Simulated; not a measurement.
## Electronic structure of TiO2 in real space

Input

```
crystal:
  lattice:
    - [2.9632746233, -5.56455e-05, 0.0001229771]
    - [0.0001182932, 4.7012864697, -0.0199884737]
    - [1.4813649184, 0.212218443, 7.0788535386]
  atoms:
    - { symbol: Ti, position: [0.6618425541, 0.5160624059, 0.6842812252] }
    - { symbol: Ti, position: [0.3453993625, 0.4846902281, 0.3171265785] }
    - { symbol: Ti, position: [0.0038671946, 0.0003764196, 0.0007034658] }
    - { symbol: O, position: [0.566872368, 0.8122383895, 0.874229441] }
    - { symbol: O, position: [0.2281161418, 0.7010902914, 0.5517097099] }
    - { symbol: O, position: [0.9053981084, 0.6961372126, 0.1971442163] }
    - { symbol: O, position: [0.101842603, 0.3046157323, 0.8042634222] }
    - { symbol: O, position: [0.7791181951, 0.2996623208, 0.4496976387] }
    - { symbol: O, position: [0.4403944626, 0.1885140099, 0.1271772925] }
kpoints:
  mp_grid: { grid: [6, 4, 6] }
  band_path:
    path:
      - [0.0, 0.0, 0.0]
      - [-0.5218994212, -5.0871e-06, -0.2609497106]
      - [-0.4781010926, -4.6602e-06, -0.7390505463]
      - [-5.138e-07, 0.0, -0.5000002569]
      - [-5.138e-07, -0.5, -0.5000002569]
      - [-0.4797980294, -0.5000046768, -0.7398990147]
      - [-0.5202024845, -0.5000050706, -0.2601012422]
      - [0.0, -0.5, 0.0]
      - [-0.5000002569, -0.5000048737, -0.5000001285]
      - [0.0, 0.046875, 0.239583]
      - [0.0, 0.0, 0.125]
    npoints: 1
hamiltonian:
  xc: hse06
scf:
  occupations: { method: fixed }
  n_extra_bands: 6
output:
  forces: true
  stress: true
  eigenvalues: true
  write_density: true
  write_potential: true
  elf: true
  volumetric_format: npy
```

Run with:

```sh
dft run input.yaml --threads 4 --pin off --max-ram 6451MiB --backend cpu --events-out ev --progress --plain --runs-dir out
```

Below, planes, directions and counts refer to the conventional cell (a = 14.16 Å, b = 2.96 Å, c = 4.70 Å, α = 90.00°, β = 91.47°, γ = 90.00°).

Space group C2/m (the run itself found P1); a cell that goes back to a database of computed crystals (as listed there, or changed since), not necessarily the ambient phase; started from the database structure prototype, which need not be the ambient phase; not relaxed (largest force 0.3 eV/Å); computed pressure about −3 GPa in this cell; computed without spin polarisation.

Theory: DFT, HSE06, plane waves, PAW.

Core electrons are frozen (PAW), and the valence fields are smoothed inside the atomic spheres.

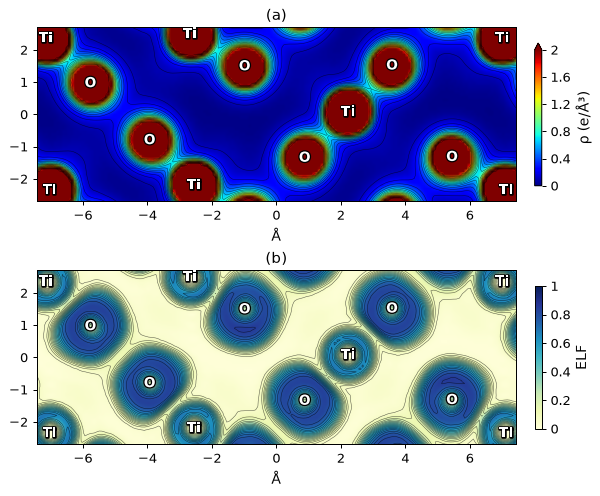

Figure 1. (a) valence pseudo-density; (b) electron localisation function on the (010) plane of the conventional cell.

Question: What do the fields say about this system?

Answer: The section cuts through Ti and O sites. Ti–O (1.96 Å): ρ at the midpoint is about 0.69 e/Å³; the ELF peaks at about 0.85 in the valence shell of O, 0.6 Å from its nucleus, and is about 0.20 at the midpoint (no shared electron pair shows on this line). Between the atoms the lowest density in this plane is 0.01 e/Å³. The features right at Ti lie inside the PAW spheres, where the map follows smoothed inner orbitals and isn't to be read closely.

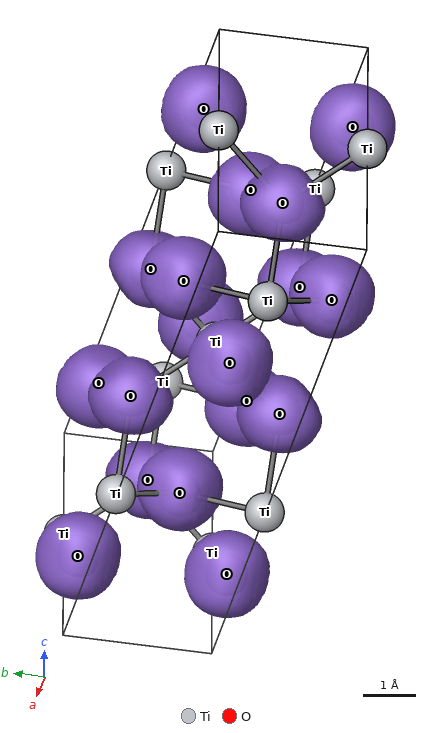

Figure 2. Isosurface of the ELF at 0.75 (purple), seen at an oblique angle. Core shells and regions of very low density are left out. Sticks mark near contacts.

Question: Where are the electrons localised?

Answer: The surface consists of twelve regions wrapped around O (the valence shell of each), counted in one cell of 18 atoms. Any copies at cell faces, edges or corners count once.


Ti–O (1.95 Å): the ELF peaks at about 0.80 in the valence shell of O, 0.6 Å from its nucleus, and is about 0.25 at the midpoint (no shared electron pair shows on this line).

Question: Does the calculation give a band gap?

Answer: It is gapped, with a Kohn–Sham gap of 3.8 eV at the computed k-points (the band edges may lie off the mesh, which would make the gap smaller).

Run time: the HSE06 single point behind this (9 atoms in its input) took 7.7 min (wall time) on 4 threads of Intel Xeon Platinum 8175M (Skylake/Cascade Lake), with a peak memory of 5.2 GiB. The host was shared, and the program was a development build.
